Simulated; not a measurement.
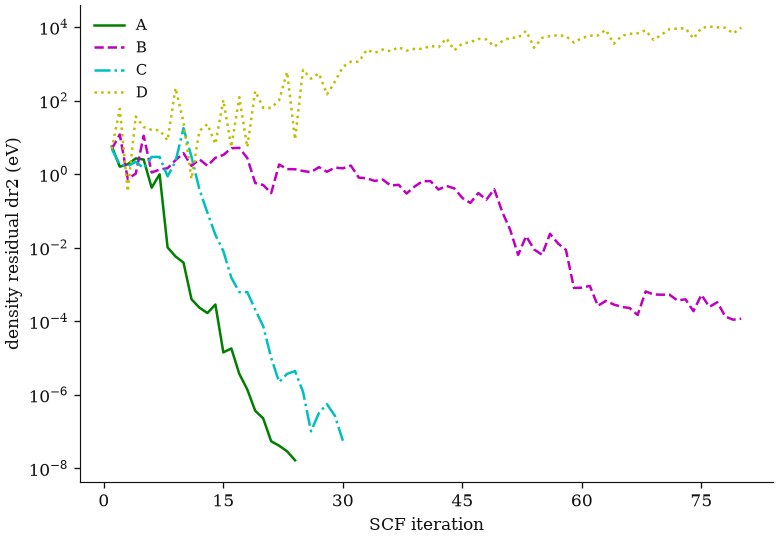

Several SCF runs on one cell, each with SCF settings of its own.
FeS2 (P1, 12 atoms in the cell); the program, DFT, PBE+U, PAW, plane waves, scalar-relativistic; cutoff 420 eV, 3×3×3 k-mesh, Fermi–Dirac smearing of 0.1 eV, collinear spins, U = 5.3 eV on Fe d.

A: Broyden, beta 0.4, magnetisation mixing 1.6
B: Broyden, beta 0.5, history 8, no preconditioner
C: default SCF settings
D: Anderson, beta 1.0, history 4, no preconditioner

Which runs converged, and in how many iterations?

Run A converged in 24 iterations. Run C converged in 30 iterations. Run B stopped unconverged after 80 (slow, uneven descent). Run D stopped unconverged after 80 (divergence).

Which setting needs the fewest iterations here?

Run A (Broyden, beta 0.4, magnetisation mixing 1.6), with 24 against 30 for the next.

The converged runs agree in energy within 1 meV per atom.

Cost: 4 timed runs behind this (inputs of 12 atoms; 2 unconverged or failed) lasted 44 s to 10 min of wall time each, on 2 threads of Arm Neoverse V2. The hosts were shared, so the times are rough. The program was a development build.
